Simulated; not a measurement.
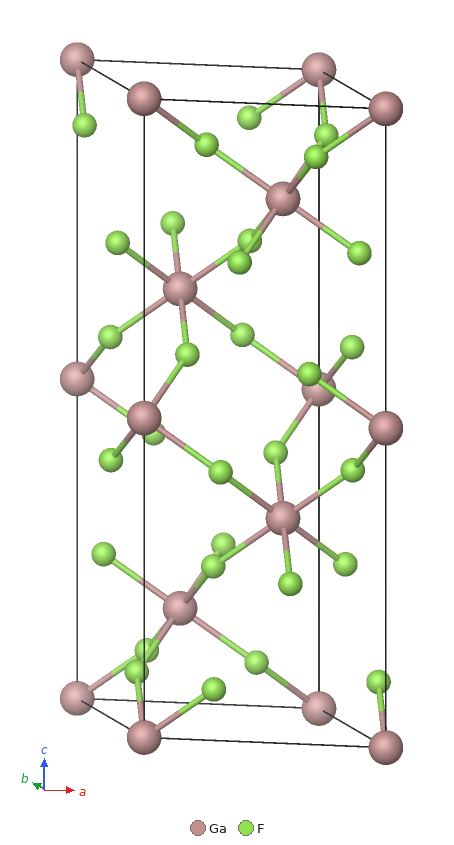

Structure drawing (ball-and-stick), viewed slightly off an axis. The lines enclose the conventional unit cell; boundary atoms appear with their images.

Sticks mark F–Ga up to 2.33 Å (cut-off distances).

The composition is GaF3.

What lies around Ga?

Six F in an octahedral arrangement.

Which atoms are bonded to F?

Each F has two Ga in a bent arrangement.

How far does the bonding extend?

The bonds build a three-dimensional framework.

The structure was taken from a measured structure from the Crystallography Open Database. What is shown is the relaxed result from DFT, PBE, plane waves, PAW.

The PBE relaxation behind this (8 atoms in its input) needed 33 s of wall time on 2 threads (processor not recorded). The program was a development build.
